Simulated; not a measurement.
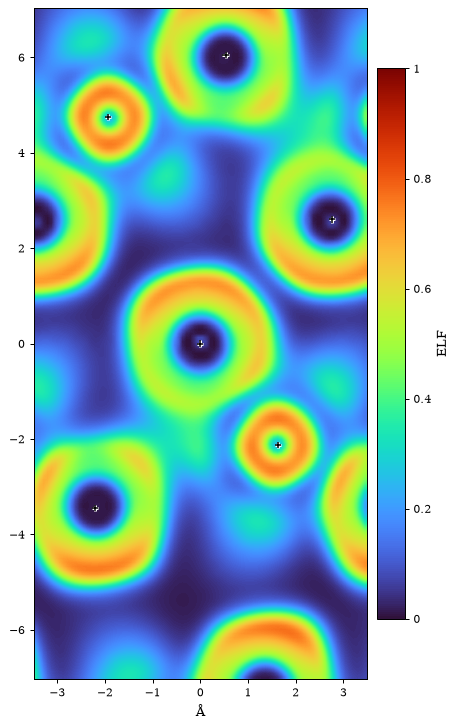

The electron localisation function on a plane through atoms (crosses mark nuclei in the plane).

Computed with DFT LDA, scalar-relativistic, plane waves, PAW.

Candidates:
A. Te2Mo, a = 6.28 Å, b = 3.44 Å, c = 13.39 Å, α = 90.00°, β = 93.59°, γ = 90.00°. Space group P2₁/m; computed without spin polarisation.
B. AlNi (slab), a = 2.89 Å, b = 4.08 Å, c = 32.33 Å, α = 90.00°, β = 90.00°, γ = 90.00°. Computed without spin polarisation.

Question: Which system is this?

Answer: Candidate A: Te2Mo on the (010) plane of the conventional cell, which holds Te and Mo. Te–Mo (2.68 Å): the ELF is about 0.45 at the midpoint. Te–Mo (2.78 Å): the ELF peaks at about 0.70 between the atoms.

Of two timed runs behind this (inputs of 12 to 18 atoms), the shorter needed 3.6 min of wall time and the longer 4.1 min, on 8 threads of Arm Neoverse V1 or Arm Neoverse V2. The hosts were shared, and the program was a development build.
